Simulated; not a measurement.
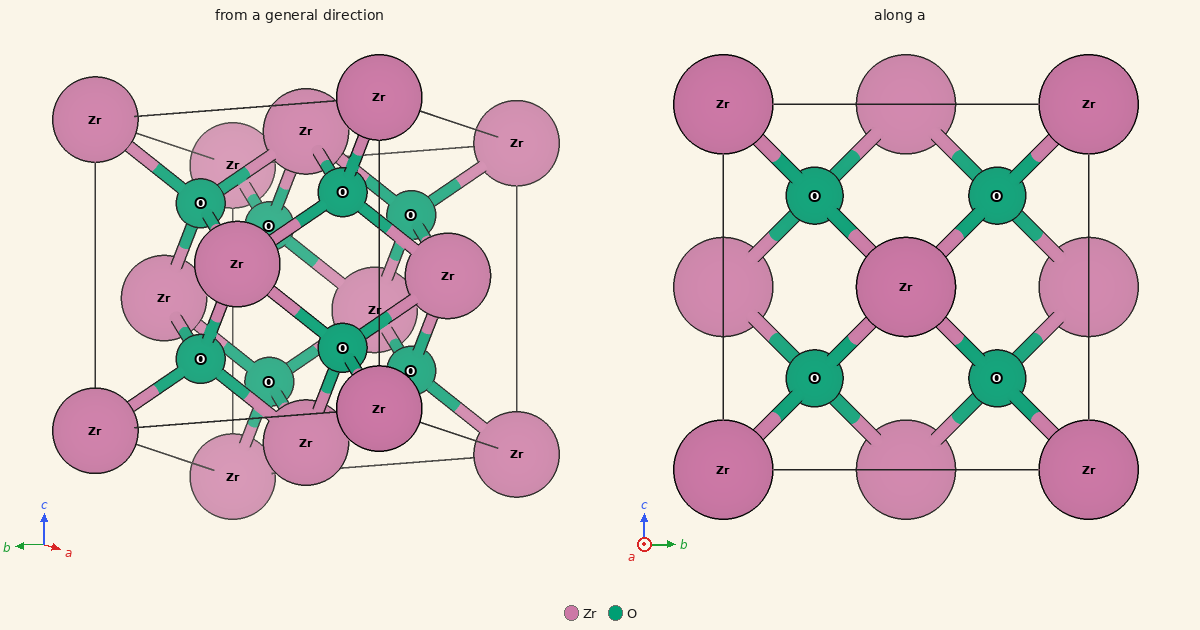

Drawn in the ball-and-stick manner and seen from a general direction and along the a axis. The frame is the conventional unit cell; atoms at its boundary are shown with their periodic copies.

Cell parameters: a = 4.902 Å, b = 4.902 Å, c = 4.902 Å, α = 90.00°, β = 90.00°, γ = 90.00°.

Determine the stoichiometry.

ZrO2. The cell holds 4 Zr, 8 O, counting shared atoms by their share.

Identify the space group.

Fm-3m (No. 225), with Zr on 4a and O on 8c.

Give the prototype.

Fluorite (CaF₂ type).

What are the neighbours of O?

Each O has four Zr in a tetrahedral arrangement at about 2.1 Å.

How far does the bonding extend?

The bonds build a three-dimensional framework.

The model was built from a structure as deposited in the Crystallography Open Database. The cell was then strained or its atoms displaced on purpose. The program was used for an electronic-structure calculation on it.

At this level of theory the cell isn't at rest (compressed, at 40 GPa), so its distances can differ from those at equilibrium, the more so the softer the solid.

Timing: the PBE single point behind this (3 atoms in its input) needed 2.5 s of wall time on one thread (processor not recorded). The command was `dft run input.yaml --threads 1 --pin off --max-ram 1331MiB --backend cpu --events-out ev --progress --plain --runs-dir out`. The program was a development build.
